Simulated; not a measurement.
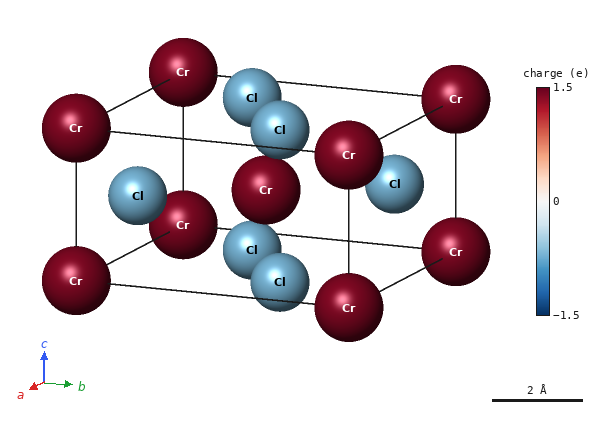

The crystal in a spheres-only representation, seen slightly off an axis. Lines trace the edges of the simulation cell. The atoms of this CrCl2 cell are coloured by their Bader charge.

Run with DFT, PAW plane waves, HSE06 and these settings: wavefunction cutoff 420 eV, a 3×3×5 sampling of the Brillouin zone, Fermi-Dirac smearing of 0.1 eV, collinear spins. The state is antiferromagnetic.

Q: What charges do the elements carry?

A: Most positive: Cr; most negative: Cl. Charges: about Cr +1.4 e; Cl -0.7 e. The transfer is large, as in an ionic solid.

The picture shows a structure as deposited in the Crystallography Open Database, scaled to 99.6 % of the listed volume; the geometry isn't optimised. It was the input of a calculation with the program.

Timing: the run behind this (6 atoms in its input) took 2.2 min of wall time on 2 threads (processor not recorded). The program was a development build.
